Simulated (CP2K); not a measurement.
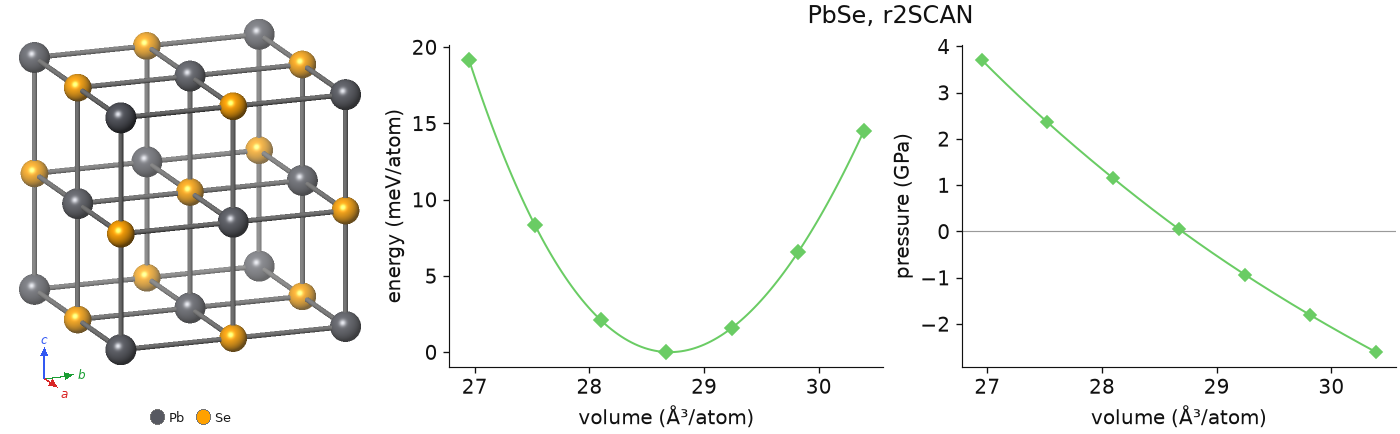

Calculation (CP2K 2026.2): DFT in Gaussian orbitals with a plane-wave density, no spin polarisation; energies at scaled volumes of the given cell, shape and fractions fixed, counted from the fit's minimum, third-order Birch-Murnaghan fit. Level: r2SCAN.

k mesh 8×8×8; occupations Fermi–Dirac; smearing width 0.05 eV; potentials GTH SCAN with UZH TZVP basis; density cutoff 9184 eV; program settings ngrids 5, basis sets Pb TZVP-MOLOPT-SCAN-GTH-q4, basis sets Se TZVP-MOLOPT-SCAN-GTH-q6, cutoff ry 675 Ry, rel cutoff ry 60 Ry.

Cell as given: a = 4.328 Å, b = 4.328 Å, c = 4.328 Å, α = 60.00°, β = 60.00°, γ = 60.00°; 2 atoms.

Caption: Energy and pressure against volume for PbSe, space group Fm-3m (No. 225). The conventional cell is drawn beside the plot.

A third-order Birch–Murnaghan fit gives V0 = 28.70 Å³/atom, B0 = 51.5 GPa and B′ = 4.3. The energy is 19.17 meV/atom at volume 26.95 Å³/atom and 14.48 meV/atom at 30.39 Å³/atom; the lowest computed point is at volume 28.67 Å³/atom (0.00 meV/atom). The pressure falls from 3.71 GPa at volume 26.95 Å³/atom to −2.61 GPa at 30.39 Å³/atom, and changes sign near 28.70 Å³/atom.

Caveats: spin-orbit coupling left out, heavy elements.

Cost: the r2SCAN equation of state behind this (2 atoms in its input) needed 7.5 min of wall time on one thread of Intel Xeon Platinum 8259CL (Skylake/Cascade Lake). The host was shared with other jobs, which can slow a run.
